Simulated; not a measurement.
# NbB2: what the electrons do

Space group P6/mmm.

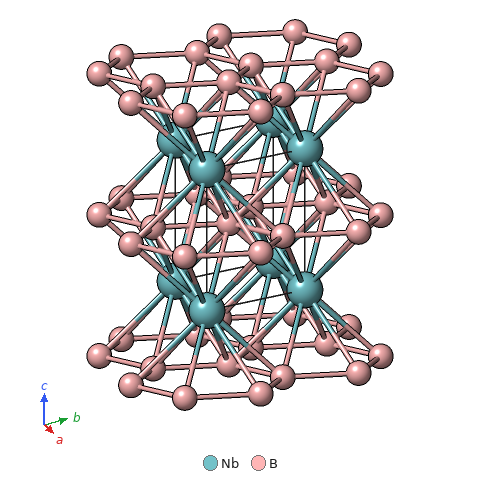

The conventional cell.

Input

```
crystal:
  lattice:
    - [3.086, 0.0, 0.0]
    - [-1.543, 2.6725543961, 0.0]
    - [0.0, 0.0, 3.306]
  atoms:
    - { symbol: Nb, position: [0.0, 0.0, 0.0] }
    - { symbol: B, position: [0.3333333333, 0.6666666667, 0.5] }
    - { symbol: B, position: [0.6666666667, 0.3333333333, 0.5] }
basis:
  ecutwfc: 420
  fft_grid_basis: typed
kpoints:
  mp_grid: { grid: [12, 12, 10] }
hamiltonian:
  xc: pbesol
  pseudopotentials: { kind: paw }
scf:
  occupations: { method: gaussian, width: 0.05 }
output:
  forces: true
  stress: true
  eigenvalues: true
  bader: true
  write_density: true
  volumetric_format: npy
  elf: true
```

Run with:

```sh
dft run input.yaml --threads 1 --pin off --max-ram 2560MiB --backend cpu --events-out ev --progress --plain --runs-dir out
```

The picture shows the conventional cell (a = 3.09 Å, b = 3.09 Å, c = 3.31 Å, α = 90.00°, β = 90.00°, γ = 120.00°).

These are results of an electronic-structure code, DFT PBEsol, scalar-relativistic, plane waves, PAW, not measurements.

Core electrons are frozen (PAW), so the maps are meaningful between the atoms, not at the nuclei.

Part 1: Bonding charge

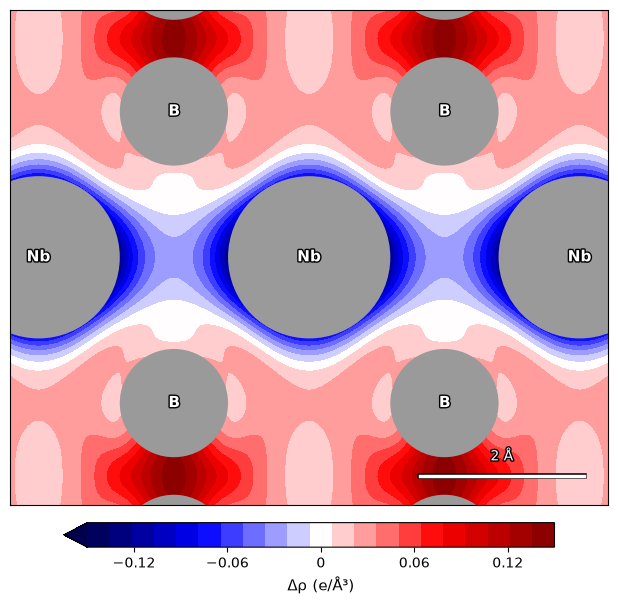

Bonding charge density, ρ(crystal) − Σ ρ(neutral atoms): a map on the (110) plane of the conventional cell, with grey discs over the atomic cores. Cores are masked to 1.0 Å (Nb) and 0.7 Å (B).

Describe the bonding charge.

B–B (1.78 Å): Δρ is +0.14 e/Å³ at the midpoint, where it peaks: a build-up of bond charge.
B–Nb (2.43 Å): Δρ is −0.007 e/Å³ at the midpoint, so little or no bond charge builds up halfway.
Nb–Nb (3.09 Å): Δρ is +0.013 e/Å³ at the midpoint (this contact isn't in the plane drawn).
Over the whole cell, outside the masked cores, the largest gain, 0.14 e/Å³, lies 0.9 Å from a boron nucleus, and the largest loss, 0.09 e/Å³, lies 1.1 Å from a niobium nucleus.
The rearranged charge, half the integral of |Δρ|, is about 0.20 e an atom.
Bader charges: Nb +1.29 and B −0.65 e. Among metals such charges hang on how the charge between the atoms is shared out.

Part 2: One group of states

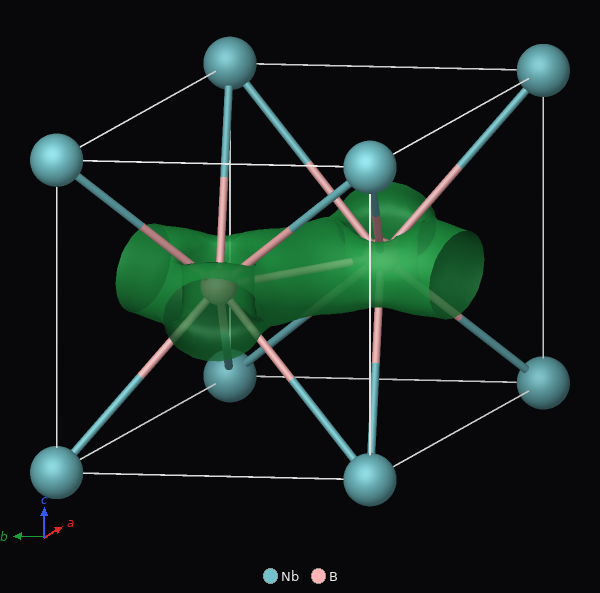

Density of the Kohn–Sham states from −14.4 to −9.6 eV about the Fermi level (the lower third of the occupied valence band), scaled to one electron a cell: green surface at 0.08 1/Å³, in the conventional cell seen at an oblique angle.

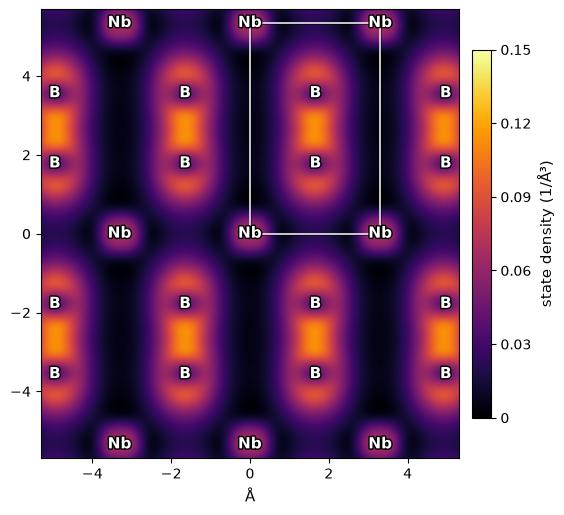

The same field as a map on the (110) plane of the conventional cell.

Which atoms and orbitals make up these states?

Löwdin projections on the PAW files' atomic orbitals give B 2s (40 %), B 2p (25 %) and Nb 4d (20 %). At the bottom of an sp band the diffuse p orbitals of such a set take a share of s-like charge between the atoms, so the p share there is overstated.
- In space (atomic cells sized by Bader volumes) the density divides as B about 80 % and Nb about 20 %.
- It peaks in the middle of the shortest B–B contact.

Part 3: Moving an atom

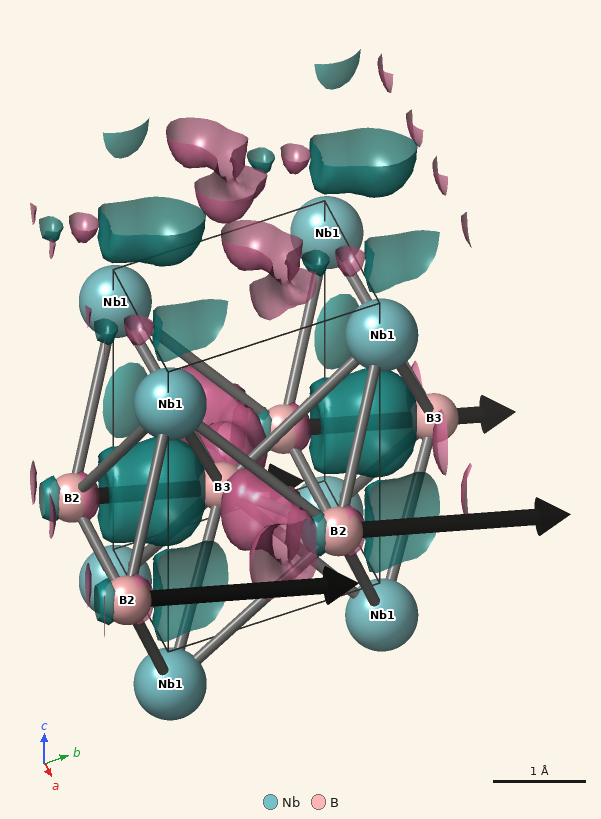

B2 was moved by 0.10 Å along [1 2 0] in the axes of the cell drawn (arrow, not to scale). Change of the density less the rigid motion of the neutral atom's own density: teal surfaces at +0.02 and pink ones at −0.02 e/Å³, in the cell of the calculation (origin moved) seen at an oblique angle.

Describe the electronic response.

About 0.09 e is rearranged in the cell. Outside the cores the largest gain, 0.06 e/Å³, lies 0.8 Å from a boron nucleus, and the largest loss lies at the edge of the masked core of B.

How much does the computed force on the atom change?

The force on it changes by 1.79 eV/Å along the move, against it: a stiffness of about 18 eV/Å² for this sublattice shift.

Run times: 3 timed runs behind this (inputs of 3 atoms) took 3.2 to 60 s of wall time each, on one thread of Arm Neoverse V1. The hosts were shared, so the times are rough. The program was a development build.
